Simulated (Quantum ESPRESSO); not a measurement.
Run report: HfS₂, relaxation of cell and atoms (part 3 of 3)

HfS₂ (P-3m1, 3 atoms in the cell); Kohn-Sham DFT of a periodic cell, WC, PseudoDojo 0.4.1 SR PBE standard, no spin polarisation (Quantum ESPRESSO 7.5); cutoff 789.13 eV, 8×8×5 k-mesh, fermi-dirac of 0.05 eV. The structure derives from a Materials Project entry.

Geometry of the input (Å; fractional positions):
```
3.6397  0.0000  0.0000
-1.8198  3.1520  0.0000
0.0000  0.0000  6.0556
Hf 0.0000  0.0000  0.0000
S  0.3333  0.6667  0.2360
S  0.6667  0.3333  0.7640
```

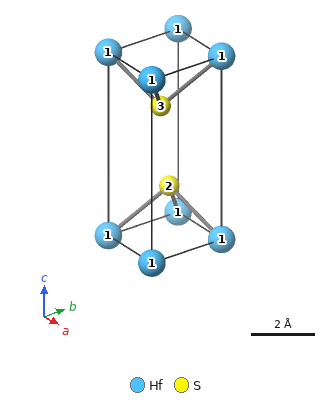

The input geometry (ball-and-stick view of the cell of the calculation, seen slightly off an axis; atoms are numbered from 1 in the order of the input). An atom can appear more than once, as a periodic image.

**Key numbers**

| quantity | value |
| --- | --- |
| outcome | converged |
| space group (tolerance 0.01 Å) | P-3m1 (164) |
| electrons treated | 24 |
| free energy | −2137.9015 eV |
| Fermi energy | 7.717 eV |
| gap on the k-point mesh | 0.99 eV |
| pressure | 0.00 GPa |
| final volume | 66.74 Å³ |
| largest force (length of the vector) at the end | under 0.001 eV/Å |
| final cell | a = 3.602 Å, b = 3.602 Å, c = 5.940 Å, α = 90.00°, β = 90.00°, γ = 120.00° |
| hardware | 1 thread of Intel Xeon @ 2.30GHz (Granite Rapids), 24 GiB of memory available, shared host |
| wall time | 5.7 min |
| peak memory | 0.12 GiB |

Further notes kept with the run: potentials made for another functional. Notes on the run: SCF correction compared to forces is large. Points of doubt noted for this run: potentials made for another functional. Spin–orbit coupling is left out, which matters for Hf.
